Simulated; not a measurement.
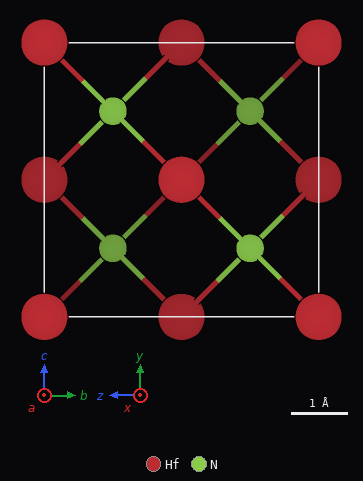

Energy scan for a crystal of HfN (F-43m), in which the cell is strained along z alone, with the atoms kept at their fractional coordinates. x, y and z are the Cartesian axes of the input. The picture shows the reference cell. Style: ball-and-stick. Shown: the conventional cell (4 times the calculation's cell), along the a axis. Lengths and directions refer to the drawn axes.

Theory: DFT PBEsol, scalar-relativistic, plane waves, PAW. Settings: plane-wave cutoff 420 eV; k-point mesh 16 × 16 × 16; occupations gaussian; smearing width 0.15 eV; no spin polarisation. Energies (free energies at the smearing named) are counted from the cell as listed in its source, which wasn't relaxed.

```
Hf N
1.0
     0.00000    2.45482    2.45482
     2.45482    0.00000    2.45482
     2.45482    2.45482    0.00000
Hf N
1 1
Direct
  0.00000 0.00000 0.00000
  0.75000 0.75000 0.75000
```

Question: Give the energy at each point (the strain: −0.1500, −0.1125, −0.0750, 0.0000, 0.0375, 0.0750, 0.1125, 0.1500).

Answer:
```csv
strain,energy change (meV/atom)
−0.1500,250
−0.1125,125
−0.0750,42
0.0000,0
0.0375,35
0.0750,104
0.1125,202
0.1500,325
```

The lowest computed point lies at the strain 0.00 (0 meV/atom). The end points stand at 250 meV/atom (−0.15) and 325 meV/atom (0.15). The unrelaxed reference is under a pressure of −5.0 GPa, which tilts the curve. The distortion takes the space group from F-43m to I-4m2. At the strain −0.15 the cell of the drawing goes b 4.910 → 4.173 Å.

The computed profile:

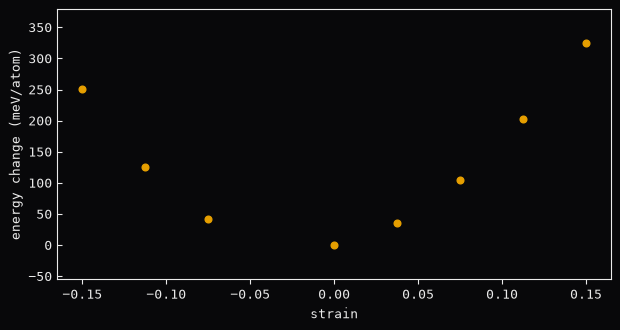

Cost: 8 of the runs behind this (PBEsol single point; inputs of 2 atoms) took 5.9 to 14 s of wall time each (median 12 s), on one thread of Intel Xeon at 2.7 GHz (where recorded). Some hosts were shared, and the program was a development build.
